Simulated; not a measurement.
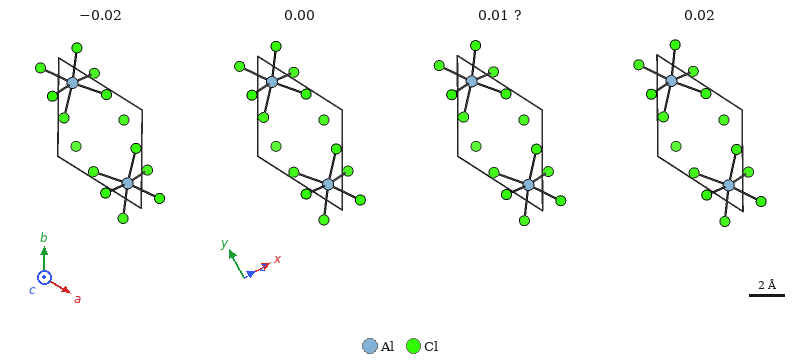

Solid AlCl$_{3}$ (C2/m): the cell is strained along y alone, with the atoms kept at their fractional coordinates. x, y and z are the Cartesian axes of the input. Style: ball-and-stick. Shown: the cell of the calculation, along the c axis.

Theory: DFT PBE+D3(BJ), scalar-relativistic, plane waves, PAW. Settings: plane-wave cutoff 420 eV; k-point mesh 6 × 6 × 4; occupations gaussian; smearing width 0.05 eV; no spin polarisation. Energies (free energies at the smearing named) are counted from the relaxed crystal.

```csv
strain,E − E(ref) (meV/atom)
−0.0200,3.30
−0.0150,1.83
−0.0100,0.80
−0.0050,0.20
0.0000,0.00
0.0050,0.19
0.0100,?
0.0150,1.71
0.0175,2.31
0.0200,3.00
```

### Fill in the missing row.

A straight line between the two neighbours gives 0.95 meV/atom. A cubic through the four nearest rows (0.0000, 0.0050, 0.0150, 0.0175) gives, with Lagrange weights, (−0.1429)(0.00) + (0.6000)(0.19) + (1.0000)(1.71) + (−0.4571)(2.31) = 0.77 meV/atom. The calculation gives 0.77 meV/atom, so the cubic is right to the digits shown and the straight line 0.18 meV/atom too high, as the curve bends upwards here.

The whole profile:

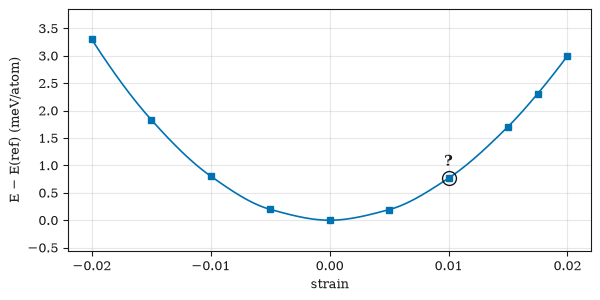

Time and hardware: 10 of the runs behind this (PBE+D3(BJ) single point; inputs of 8 atoms) took 5.9 to 8 s of wall time each (median 6.2 s), on 2 threads of Arm Neoverse V2. Launch command: `dft run input.yaml --threads 2 --pin off --max-ram 5120MiB --backend cpu --events-out ev --progress --plain --runs-dir out`. The hosts were shared, so the times are rough. The program was a development build.
